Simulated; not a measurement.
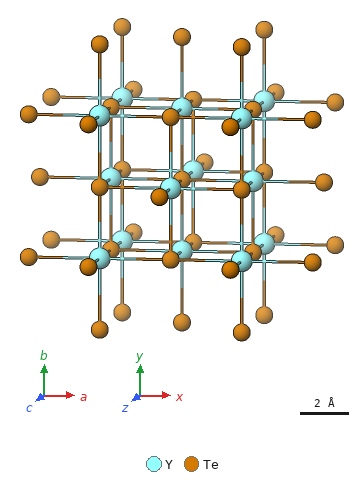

Solid YTe (Fm-3m): the cell is strained equally along x and y and separately along z, with the atoms kept at their fractional coordinates. x, y and z are the Cartesian axes of the input. The picture shows the reference cell. A ball-and-stick model of the conventional cell (4 times the calculation's cell), seen along the c axis, with a slight tilt. Lengths and directions refer to the drawn axes.

The calculation used DFT PBEsol, scalar-relativistic, plane waves, PAW. Set-up: plane-wave cutoff 420 eV; k-point mesh 14 × 14 × 14; occupations gaussian; smearing width 0.15 eV; no spin polarisation. Energies (free energies at the smearing named) are counted from the cell as listed in its source, which wasn't relaxed.

```
Y Te
1.0
     0.00000    3.04750    3.04750
     3.04750    0.00000    3.04750
     3.04750    3.04750    0.00000
Y Te
1 1
Direct
  0.00000 0.00000 0.00000
  0.50000 0.50000 0.50000
```

> Predict the energy profile on a grid with rows −0.030, −0.015, 0.000, 0.015, 0.030 and columns −0.030, −0.015, 0.000, 0.015, 0.030 (strain along x and y; strain along z).

Rows: strain along x and y; columns: strain along z; values in meV/atom.

|  | −0.030 | −0.015 | 0.000 | 0.015 | 0.030 |
| --- | --- | --- | --- | --- | --- |
| −0.030 | 45.4 | 32.7 | 28.2 | 30.6 | 38.6 |
| −0.015 | 20.5 | 8.8 | 5.3 | 8.7 | 17.7 |
| 0.000 | 12.9 | 2.4 | 0.0 | 4.5 | 14.6 |
| 0.015 | 20.0 | 10.7 | 9.5 | 15.2 | 26.5 |
| 0.030 | 39.5 | 31.4 | 31.5 | 38.4 | 51.0 |

In pairs of (strain along x and y; strain along z): the lowest computed point lies at (0.000, 0.000) (0.0 meV/atom), the highest at (0.030, 0.030) (51.0 meV/atom).  Over the ranges scanned the energy rises more along the first axis, the in-plane strain. The pressure runs from −5.3 GPa at (0.030, 0.030) to 7.0 GPa at (−0.030, −0.030).

Time and hardware: 23 of the runs behind this (PBEsol single point; inputs of 2 atoms) needed 3.8 to 17 s of wall time each (median 9.4 s), on one thread of Arm Neoverse V2. Launch command: `dft run input.yaml --threads 1 --pin off --max-ram 2560MiB --backend cpu --events-out ev --progress --plain --runs-dir out`. The hosts were shared, so the times are rough. The program was a development build.
